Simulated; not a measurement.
The calculation's input:

```
crystal:
  lattice:
    - [3.962121883, 2.2875321357, 2.6064795585]
    - [-3.962121883, 2.2875321357, 2.6064795585]
    - [0.0, -4.5750642714, 2.6064795585]
  atoms:
    - { symbol: Si, position: [0.7143119975, 0.2835953905, 0.5018908327] }
    - { symbol: Si, position: [0.5018908327, 0.7143119975, 0.2835953905] }
    - { symbol: Si, position: [0.2835953905, 0.5018908327, 0.7143119975] }
    - { symbol: O, position: [0.3066283434, 0.6885668272, 0.4950454044] }
    - { symbol: O, position: [0.4950454044, 0.3066283434, 0.6885668272] }
    - { symbol: O, position: [0.6885668272, 0.4950454044, 0.3066283434] }
    - { symbol: O, position: [0.9971801933, 0.3399530156, 0.6729804238] }
    - { symbol: O, position: [0.6729804238, 0.9971801933, 0.3399530156] }
    - { symbol: O, position: [0.3399530156, 0.6729804238, -0.0028198067] }
basis:
  ecutwfc: 420
kpoints:
  mp_grid: { grid: [6, 6, 6] }
hamiltonian:
  xc: lda
scf:
  occupations: { method: gaussian, width: 0.05 }
output:
  forces: true
  stress: true
  eigenvalues: true
  write_density: true
  write_potential: true
  elf: true
  volumetric_format: npy
```

Command:

```sh
dft run input.yaml --threads 2 --pin off --max-ram 5120MiB --backend cpu --events-out ev --progress --plain --runs-dir out
```

Below, planes, directions and counts refer to the conventional cell (a = 7.92 Å, b = 7.92 Å, c = 7.82 Å, α = 90.00°, β = 90.00°, γ = 120.00°).

Space group R3; a cell that goes back to a database of computed crystals (as listed there, or changed since), not necessarily the ambient phase.

All numbers below come from DFT LDA, scalar-relativistic, plane waves, PAW.

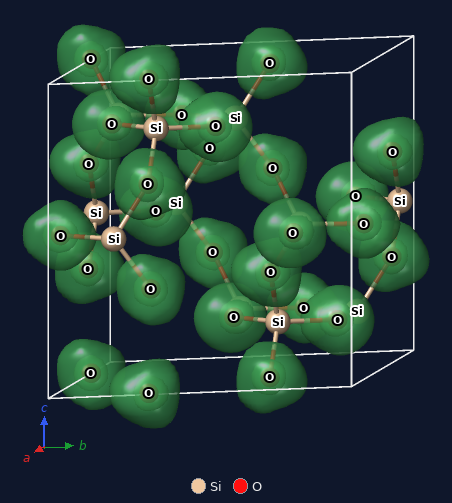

SiO$_{2}$. Isosurface of the ELF at 0.75 (green), seen slightly off an axis. Core shells and regions of very low density are left out. Sticks mark near contacts.

Q: Describe the localisation domains.

A: The ELF exceeds this value in 18 regions on O in which the atom's valence shell and bonds are merged, counted in one cell of 27 atoms. Regions shared between cells count once. Profiles from the grid: Si–O (1.60 Å): the ELF peaks at about 0.85 between the atoms (a polar covalent bond).

Q: Does the calculation make it a metal, or give it a gap?

A: It is gapped, with a Kohn–Sham gap of 5.6 eV at the computed k-points, an upper bound to the gap of this method.

Time and hardware: the LDA single point behind this (9 atoms in its input) took 9.2 s on 2 threads of Intel Xeon Platinum 8259CL (Skylake/Cascade Lake), with a peak memory of 0.48 GiB. The host was shared with other jobs. The program was a development build.
